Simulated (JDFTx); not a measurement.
**Geometry relaxation of BaF$_{2}$ (part 2 of 3)**

The same run, continued: BaF$_{2}$ (P6₃/mmc, 6 atoms in the cell); Kohn-Sham DFT of a periodic cell, LDA, PseudoDojo-SR-LDA-0.4.1-standard, no spin polarisation (JDFTx 1.7.0 (patched build)); cutoff 1142.88 eV, 5×5×3 k-mesh, fermi-dirac of 0.05 eV. The structure derives from a Materials Project entry.

Geometry of the input (Å; fractional positions):
```
4.4554  0.0000  0.0000
-2.2277  3.8585  0.0000
0.0000  0.0000  6.2167
Ba 0.6667  0.3333  0.7500
Ba 0.3333  0.6667  0.2500
F  0.3333  0.6667  0.7500
F  0.6667  0.3333  0.2500
F  0.0000  0.0000  0.0000
F  0.0000  0.0000  0.5000
```

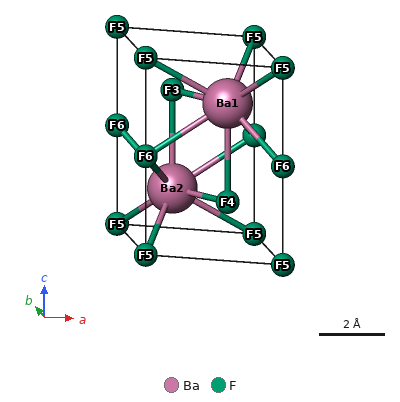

Figure 1. The starting structure (ball-and-stick view of the cell of the calculation, seen slightly off an axis; atoms are numbered from 1 in the order of the input). An atom can appear more than once, as a periodic image.

## What the program printed, continued
```
-------- Electronic minimization -----------
Will mix electronic density at each iteration.
	FillingsUpdate:  mu: +0.300000000  nElectrons: 48.000000
	FillingsUpdate:  mu: +0.300000000  nElectrons: 48.000000
SCF: Cycle:  0   F: -148.244127246608912   dF: -2.419e-03   |Residual|: 1.005e-01   |deigs|: 7.195e-03
	FillingsUpdate:  mu: +0.300000000  nElectrons: 48.000000
SCF: Cycle:  1   F: -148.252218931291026   dF: -8.092e-03   |Residual|: 9.403e-03   |deigs|: 1.165e-02
	FillingsUpdate:  mu: +0.300000000  nElectrons: 48.000000
SCF: Cycle:  2   F: -148.252261044017729   dF: -4.211e-05   |Residual|: 4.602e-03   |deigs|: 7.098e-04
	FillingsUpdate:  mu: +0.300000000  nElectrons: 48.000000
SCF: Cycle:  3   F: -148.252267978926767   dF: -6.935e-06   |Residual|: 1.802e-03   |deigs|: 5.860e-04
	FillingsUpdate:  mu: +0.300000000  nElectrons: 48.000000
SCF: Cycle:  4   F: -148.252271874098312   dF: -3.895e-06   |Residual|: 4.319e-04   |deigs|: 2.532e-04
	FillingsUpdate:  mu: +0.300000000  nElectrons: 48.000000
SCF: Cycle:  5   F: -148.252272062473651   dF: -1.884e-07   |Residual|: 2.850e-04   |deigs|: 4.655e-05
	FillingsUpdate:  mu: +0.300000000  nElectrons: 48.000000
SCF: Cycle:  6   F: -148.252272132777591   dF: -7.030e-08   |Residual|: 6.686e-05   |deigs|: 3.158e-05
	FillingsUpdate:  mu: +0.300000000  nElectrons: 48.000000
SCF: Cycle:  7   F: -148.252272143531883   dF: -1.075e-08   |Residual|: 1.940e-05   |deigs|: 1.005e-05
	FillingsUpdate:  mu: +0.300000000  nElectrons: 48.000000
SCF: Cycle:  8   F: -148.252272145365907   dF: -1.834e-09   |Residual|: 1.435e-05   |deigs|: 5.107e-06
	FillingsUpdate:  mu: +0.300000000  nElectrons: 48.000000
SCF: Cycle:  9   F: -148.252272146013524   dF: -6.476e-10   |Residual|: 6.448e-06   |deigs|: 4.710e-06
	FillingsUpdate:  mu: +0.300000000  nElectrons: 48.000000
SCF: Cycle: 10   F: -148.252272146183145   dF: -1.696e-10   |Residual|: 4.240e-06   |deigs|: 4.493e-06
SCF: Converged (|Delta E|<1.000000e-09 for 2 iters).

Setting wave functions to eigenvectors of Hamiltonian
# Lattice vectors:
R =
[      8.05635     -4.02817            0  ]
[            0        6.977            0  ]
[            0            0      11.3601  ]
unit cell volume = 638.542

# Strain tensor in Cartesian coordinates:
[   -0.0431289            0            0  ]
[            0   -0.0431289            0  ]
[            0            0   -0.0330018  ]

# Stress tensor in Cartesian coordinates [Eh/a0^3]:
[ -7.22677e-05            0            0  ]
[            0 -7.22677e-05            0  ]
[            0            0  5.52571e-05  ]

# Ionic positions in cartesian coordinates:
ion Ba   4.028172862879257   2.325666686740878   8.520078448098966 1
ion Ba  -0.000000000000001   4.651333373513651   2.840026149366322 1
ion F  -0.000000000000001   4.651333373513651   8.520078448098966 1
ion F   4.028172862879257   2.325666686740878   2.840026149366322 1
ion F  -0.000000000000000  -0.000000000031896   0.000000000000001 1
ion F  -0.000000000000000  -0.000000000031896   5.680052298732644 1

# Forces in Cartesian coordinates:
force Ba  -0.000000000000000  -0.000000000000000   0.000000000000000 1
force Ba  -0.000000000000000  -0.000000000000000   0.000000000000000 1
force F   0.000000000000000  -0.000000000000000  -0.000000000000000 1
force F  -0.000000000000000  -0.000000000000000   0.000000000000000 1
force F   0.000000000000000   0.000000000000000  -0.000000000000000 1
force F   0.000000000000000   0.000000000000000   0.000000000000000 1

# Energy components:
   Eewald =     -118.1098118311047784
       EH =       33.8330133173712468
     Eloc =     -109.7566315309532001
      Enl =       -3.8130776567779776
      Exc =      -35.1582111897212002
 Exc_core =        6.8947493669638771
       KE =       77.8576973780388784
-------------------------------------
     Etot =     -148.2522721461831452

LatticeMinimize: Iter:   2  F: -148.252272146183145  |grad|_K:  8.273e-03  alpha:  1.000e+00  linmin:  5.428e-01

#--- Lowdin population analysis ---
# oxidation-state Ba +1.770 +1.770
# oxidation-state F -0.768 -0.768 -0.762 -0.762

-------- Electronic minimization -----------
Will mix electronic density at each iteration.
	FillingsUpdate:  mu: +0.300000000  nElectrons: 48.000000
	FillingsUpdate:  mu: +0.300000000  nElectrons: 48.000000
SCF: Cycle:  0   F: -148.252847646695557   dF: -4.409e-04   |Residual|: 1.013e-02   |deigs|: 4.152e-04
	FillingsUpdate:  mu: +0.300000000  nElectrons: 48.000000
SCF: Cycle:  1   F: -148.252933522834098   dF: -8.588e-05   |Residual|: 1.633e-03   |deigs|: 1.215e-03
	FillingsUpdate:  mu: +0.300000000  nElectrons: 48.000000
SCF: Cycle:  2   F: -148.252936077032786   dF: -2.554e-06   |Residual|: 8.793e-04   |deigs|: 7.255e-05
	FillingsUpdate:  mu: +0.300000000  nElectrons: 48.000000
SCF: Cycle:  3   F: -148.252936519691275   dF: -4.427e-07   |Residual|: 2.097e-04   |deigs|: 6.484e-05
	FillingsUpdate:  mu: +0.300000000  nElectrons: 48.000000
SCF: Cycle:  4   F: -148.252936609228414   dF: -8.954e-08   |Residual|: 8.644e-05   |deigs|: 1.890e-05
	FillingsUpdate:  mu: +0.300000000  nElectrons: 48.000000
SCF: Cycle:  5   F: -148.252936629010577   dF: -1.978e-08   |Residual|: 7.058e-05   |deigs|: 9.451e-06
	FillingsUpdate:  mu: +0.300000000  nElectrons: 48.000000
SCF: Cycle:  6   F: -148.252936637545304   dF: -8.535e-09   |Residual|: 9.708e-06   |deigs|: 8.366e-06
	FillingsUpdate:  mu: +0.300000000  nElectrons: 48.000000
SCF: Cycle:  7   F: -148.252936639027325   dF: -1.482e-09   |Residual|: 1.020e-05   |deigs|: 3.444e-06
	FillingsUpdate:  mu: +0.300000000  nElectrons: 48.000000
SCF: Cycle:  8   F: -148.252936639579275   dF: -5.519e-10   |Residual|: 2.115e-06   |deigs|: 6.677e-06
	FillingsUpdate:  mu: +0.300000000  nElectrons: 48.000000
SCF: Cycle:  9   F: -148.252936639690375   dF: -1.111e-10   |Residual|: 1.233e-06   |deigs|: 3.992e-06
SCF: Converged (|Delta E|<1.000000e-09 for 2 iters).

Setting wave functions to eigenvectors of Hamiltonian
# Lattice vectors:
R =
[      8.12332     -4.06166            0  ]
[            0        7.035            0  ]
[            0            0      11.2859  ]
unit cell volume = 644.962

# Strain tensor in Cartesian coordinates:
[   -0.0351739            0            0  ]
[            0   -0.0351739            0  ]
[            0            0   -0.0393179  ]

# Stress tensor in Cartesian coordinates [Eh/a0^3]:
[ -6.82768e-06            0            0  ]
[            0 -6.82768e-06            0  ]
[            0            0  6.31133e-05  ]

# Ionic positions in cartesian coordinates:
ion Ba   4.061661211471304   2.345001193816121   8.464428212469702 1
ion Ba  -0.000000000000001   4.690002387664403   2.821476070823234 1
ion F  -0.000000000000001   4.690002387664403   8.464428212469702 1
ion F   4.061661211471304   2.345001193816121   2.821476070823234 1
ion F  -0.000000000000000  -0.000000000032161   0.000000000000001 1
ion F  -0.000000000000000  -0.000000000032161   5.642952141646468 1

# Forces in Cartesian coordinates:
force Ba   0.000000000000000  -0.000000000000000  -0.000000000000000 1
force Ba  -0.000000000000000  -0.000000000000000  -0.000000000000000 1
force F  -0.000000000000000  -0.000000000000000  -0.000000000000000 1
force F   0.000000000000000  -0.000000000000000  -0.000000000000000 1
force F  -0.000000000000000  -0.000000000000000   0.000000000000000 1
force F  -0.000000000000000  -0.000000000000000   0.000000000000000 1

# Energy components:
   Eewald =     -117.8075365898363884
       EH =       33.9266321210743769
     Eloc =     -110.1141402341771993
      Enl =       -3.8096860570030118
      Exc =      -35.1381013992725499
 Exc_core =        6.8947494036406312
       KE =       77.7951461158837390
-------------------------------------
     Etot =     -148.2529366396903754

LatticeMinimize: Iter:   3  F: -148.252936639690375  |grad|_K:  4.592e-03  alpha:  1.000e+00  linmin: -6.123e-01

#--- Lowdin population analysis ---
# oxidation-state Ba +1.768 +1.768
# oxidation-state F -0.768 -0.768 -0.762 -0.762

-------- Electronic minimization -----------
Will mix electronic density at each iteration.
	FillingsUpdate:  mu: +0.300000000  nElectrons: 48.000000
	FillingsUpdate:  mu: +0.300000000  nElectrons: 48.000000
SCF: Cycle:  0   F: -148.253202701589544   dF: -1.592e-04   |Residual|: 5.201e-03   |deigs|: 1.401e-04
	FillingsUpdate:  mu: +0.300000000  nElectrons: 48.000000
SCF: Cycle:  1   F: -148.253220765569949   dF: -1.806e-05   |Residual|: 1.030e-03   |deigs|: 5.456e-04
	FillingsUpdate:  mu: +0.300000000  nElectrons: 48.000000
[... 5 further cycles ...]
SCF: Cycle:  7   F: -148.253221649007969   dF: -5.349e-10   |Residual|: 3.354e-06   |deigs|: 3.927e-06
	FillingsUpdate:  mu: +0.300000000  nElectrons: 48.000000
SCF: Cycle:  8   F: -148.253221649160366   dF: -1.524e-10   |Residual|: 1.885e-06   |deigs|: 8.319e-06
SCF: Converged (|Delta E|<1.000000e-09 for 2 iters).

Setting wave functions to eigenvectors of Hamiltonian
# Lattice vectors:
R =
[      8.13016     -4.06508            0  ]
[            0      7.04092            0  ]
[            0            0      11.1993  ]
unit cell volume = 641.089

# Strain tensor in Cartesian coordinates:
[    -0.034362            0            0  ]
[            0    -0.034362            0  ]
[            0            0   -0.0466917  ]

# Stress tensor in Cartesian coordinates [Eh/a0^3]:
[ -1.02024e-05            0            0  ]
[            0 -1.02024e-05            0  ]
[            0            0  4.80155e-05  ]

# Ionic positions in cartesian coordinates:
ion Ba   4.065078830440030   2.346974357047798   8.399459021437586 1
ion Ba  -0.000000000000000   4.693948714127783   2.799819673812529 1
ion F  -0.000000000000000   4.693948714127783   8.399459021437586 1
ion F   4.065078830440030   2.346974357047798   2.799819673812529 1
ion F   0.000000000000000  -0.000000000032188   0.000000000000001 1
ion F  -0.000000000000000  -0.000000000032188   5.599639347625057 1

# Forces in Cartesian coordinates:
force Ba   0.000000000000000   0.000000000000000   0.000000000000000 1
force Ba  -0.000000000000000   0.000000000000000   0.000000000000000 1
force F  -0.000000000000000   0.000000000000000   0.000000000000000 1
force F   0.000000000000000   0.000000000000000   0.000000000000000 1
force F  -0.000000000000000  -0.000000000000000  -0.000000000000000 1
force F  -0.000000000000000  -0.000000000000000  -0.000000000000000 1

# Energy components:
   Eewald =     -118.0937679252845101
       EH =       33.7720169785519246
     Eloc =     -109.6793060981274124
      Enl =       -3.8106060202253200
      Exc =      -35.1429183036918786
 Exc_core =        6.8947494143769328
       KE =       77.8066103052398716
-------------------------------------
     Etot =     -148.2532216491603663

LatticeMinimize: Iter:   4  F: -148.253221649160366  |grad|_K:  3.584e-03  alpha:  1.000e+00  linmin: -9.905e-01

#--- Lowdin population analysis ---
# oxidation-state Ba +1.768 +1.768
# oxidation-state F -0.767 -0.767 -0.762 -0.762

-------- Electronic minimization -----------
Will mix electronic density at each iteration.
	FillingsUpdate:  mu: +0.300000000  nElectrons: 48.000000
	FillingsUpdate:  mu: +0.300000000  nElectrons: 48.000000
SCF: Cycle:  0   F: -148.253554375723297   dF: -1.230e-03   |Residual|: 1.044e-02   |deigs|: 9.290e-04
	FillingsUpdate:  mu: +0.300000000  nElectrons: 48.000000
SCF: Cycle:  1   F: -148.253624149713858   dF: -6.977e-05   |Residual|: 2.692e-03   |deigs|: 1.006e-03
	FillingsUpdate:  mu: +0.300000000  nElectrons: 48.000000
[... 6 further cycles ...]
SCF: Cycle:  8   F: -148.253626936192177   dF: -4.054e-10   |Residual|: 3.590e-06   |deigs|: 9.481e-06
	FillingsUpdate:  mu: +0.300000000  nElectrons: 48.000000
SCF: Cycle:  9   F: -148.253626936268290   dF: -7.611e-11   |Residual|: 1.688e-06   |deigs|: 6.206e-06
SCF: Converged (|Delta E|<1.000000e-09 for 2 iters).

Setting wave functions to eigenvectors of Hamiltonian
# Lattice vectors:
R =
[      8.16574     -4.08287            0  ]
[            0      7.07174            0  ]
[            0            0      10.9689  ]
unit cell volume = 633.409

# Strain tensor in Cartesian coordinates:
[   -0.0301361            0            0  ]
[            0   -0.0301361            0  ]
[            0            0   -0.0663024  ]

# Stress tensor in Cartesian coordinates [Eh/a0^3]:
[ -2.02954e-06            0            0  ]
[            0 -2.02954e-06            0  ]
[            0            0  6.42809e-06  ]

# Ionic positions in cartesian coordinates:
ion Ba   4.082868868127558   2.357245440096079   8.226672319665662 1
ion Ba  -0.000000000000001   4.714490880224488   2.742224106555221 1
ion F  -0.000000000000001   4.714490880224488   8.226672319665662 1
ion F   4.082868868127558   2.357245440096079   2.742224106555221 1
ion F   0.000000000000000  -0.000000000032329   0.000000000000001 1
ion F  -0.000000000000000  -0.000000000032329   5.484448213110442 1

# Forces in Cartesian coordinates:
force Ba   0.000000000000000  -0.000000000000000  -0.000000000000000 1
force Ba   0.000000000000000   0.000000000000000   0.000000000000000 1
force F  -0.000000000000000   0.000000000000000   0.000000000000000 1
force F   0.000000000000000   0.000000000000000   0.000000000000000 1
force F   0.000000000000000   0.000000000000000  -0.000000000000000 1
force F   0.000000000000000   0.000000000000000  -0.000000000000000 1

# Energy components:
   Eewald =     -118.7019252705129730
       EH =       33.4313329614764783
     Eloc =     -108.7365241718313769
      Enl =       -3.8119684309469539
      Exc =      -35.1501998642123752
 Exc_core =        6.8947494082455103
       KE =       77.8209084315134021
-------------------------------------
     Etot =     -148.2536269362682901
       TS =        0.0000000000000000
-------------------------------------
        F =     -148.2536269362682901

LatticeMinimize: Iter:   5  F: -148.253626936268290  |grad|_K:  4.972e-04  alpha:  1.000e+00  linmin: -9.919e-01

#--- Lowdin population analysis ---
# oxidation-state Ba +1.768 +1.768
# oxidation-state F -0.767 -0.767 -0.762 -0.762

-------- Electronic minimization -----------
Will mix electronic density at each iteration.
	FillingsUpdate:  mu: +0.300000000  nElectrons: 48.000000
	FillingsUpdate:  mu: +0.300000000  nElectrons: 48.000000
SCF: Cycle:  0   F: -148.253632749375242   dF: -3.167e-05   |Residual|: 1.108e-03   |deigs|: 2.712e-05
	FillingsUpdate:  mu: +0.300000000  nElectrons: 48.000000
SCF: Cycle:  1   F: -148.253633578027205   dF: -8.287e-07   |Residual|: 4.088e-04   |deigs|: 9.237e-05
	FillingsUpdate:  mu: +0.300000000  nElectrons: 48.000000
[... 4 further cycles ...]
SCF: Cycle:  6   F: -148.253633697786057   dF: -4.069e-10   |Residual|: 3.609e-06   |deigs|: 1.616e-06
	FillingsUpdate:  mu: +0.300000000  nElectrons: 48.000000
SCF: Cycle:  7   F: -148.253633697906082   dF: -1.200e-10   |Residual|: 2.435e-06   |deigs|: 1.594e-06
SCF: Converged (|Delta E|<1.000000e-09 for 2 iters).

Setting wave functions to eigenvectors of Hamiltonian
# Lattice vectors:
R =
[       8.1736      -4.0868            0  ]
[            0      7.07855            0  ]
[            0            0      10.9351  ]
unit cell volume = 632.672

# Strain tensor in Cartesian coordinates:
[   -0.0292023            0            0  ]
[            0   -0.0292023            0  ]
[            0            0   -0.0691829  ]

# Stress tensor in Cartesian coordinates [Eh/a0^3]:
[  1.77149e-06            0            0  ]
[            0  1.77149e-06            0  ]
[            0            0  2.80384e-07  ]

# Ionic positions in cartesian coordinates:
ion Ba   4.086800144273958   2.359515163437573   8.201292249366814 1
ion Ba  -0.000000000000001   4.719030326907506   2.733764083122271 1
ion F  -0.000000000000001   4.719030326907506   8.201292249366814 1
ion F   4.086800144273958   2.359515163437573   2.733764083122271 1
ion F   0.000000000000000  -0.000000000032360   0.000000000000001 1
ion F  -0.000000000000000  -0.000000000032360   5.467528166244542 1

# Forces in Cartesian coordinates:
force Ba   0.000000000000000  -0.000000000000000   0.000000000000000 1
force Ba  -0.000000000000000  -0.000000000000000   0.000000000000000 1
force F   0.000000000000000   0.000000000000000   0.000000000000000 1
force F   0.000000000000000   0.000000000000000   0.000000000000000 1
force F  -0.000000000000000  -0.000000000000000   0.000000000000000 1
force F  -0.000000000000000  -0.000000000000000   0.000000000000000 1

# Energy components:
   Eewald =     -118.7675073865538025
       EH =       33.3921462212893942
     Eloc =     -108.6311350381319158
      Enl =       -3.8120026030057734
      Exc =      -35.1504186822274107
 Exc_core =        6.8947494000587408
       KE =       77.8205343906646760
-------------------------------------
     Etot =     -148.2536336979060820
       TS =        0.0000000000000000
-------------------------------------
        F =     -148.2536336979060820

LatticeMinimize: Iter:   6  F: -148.253633697906082  |grad|_K:  1.778e-04  alpha:  1.000e+00  linmin:  2.995e-01

#--- Lowdin population analysis ---
# oxidation-state Ba +1.768 +1.768
# oxidation-state F -0.767 -0.767 -0.762 -0.762
```

Run time: the LDA cell relaxation behind this (6 atoms in its input) took 6.3 min of wall time on 2 threads of Arm Neoverse V2. The command was `jdftx -c 2 -i BaF2.in -o BaF2.out`. The host was shared with other jobs, which can slow a run.
